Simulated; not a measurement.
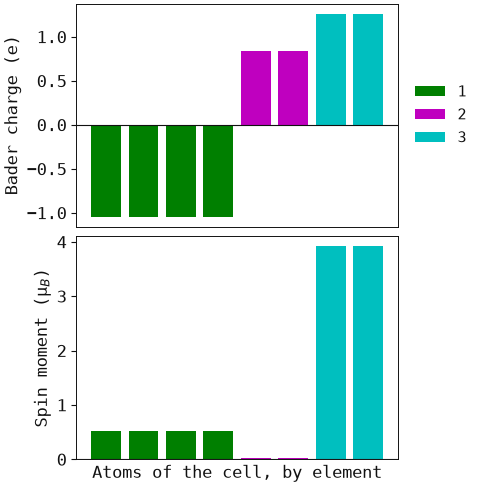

Bader charges of the atoms (positive: electrons lost), with their spin moments below.

The material is KFeS₂, space group C2/c (No. 15), 8 atoms in the cell.

Method: DFT with r2SCAN, PAW plane waves, Ueff = 3.32 eV on Fe d, spin-polarised, 3×3×4 k mesh, 500 eV cutoff, Fermi-Dirac smearing of 0.07 eV.

Q: Which number is which element?

A: 1 is S; 2 is K; 3 is Fe. The Bader charges are Fe +1.26 e, K +0.83 e and S −1.05 e.

This magnetic state lies 134 meV an atom above the lowest one found. The cell is at 7 GPa in this functional.

Run time: the run behind this (8 atoms in its input) needed 2 min of wall time on one thread (processor not recorded). The program was a development build.
